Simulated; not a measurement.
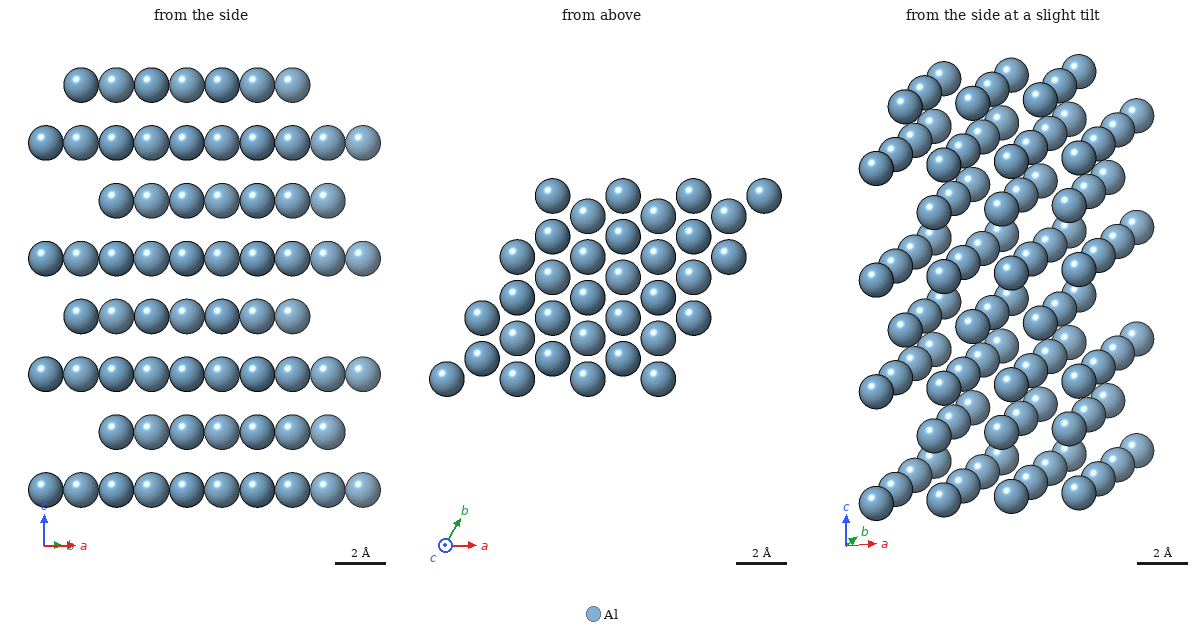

A spheres-only picture of a periodic slab, seen from the side, from above and from the side at a slight tilt. The surface normal points up in side views; the vacuum is left out. 3×3 cells are drawn in the plane, with atoms at the edges repeated.

The cell holds 8 Al.

Q: What is its extent along the surface normal?

A: About 16 Å from the lowest to the highest atom.

Q: What layers make up the slab, from top to bottom?

A: Eight planes: Al / Al / Al / Al / Al / Al / Al / Al.

The structure was taken from a structure listed in the Materials Project. The crystal was then opened or pressed together across a cut. A calculation with the program used it as input.

The r2SCAN single point behind this took 33 s of wall time on 2 threads of Intel Xeon Platinum 8259CL (Skylake/Cascade Lake). Shared host; development build.
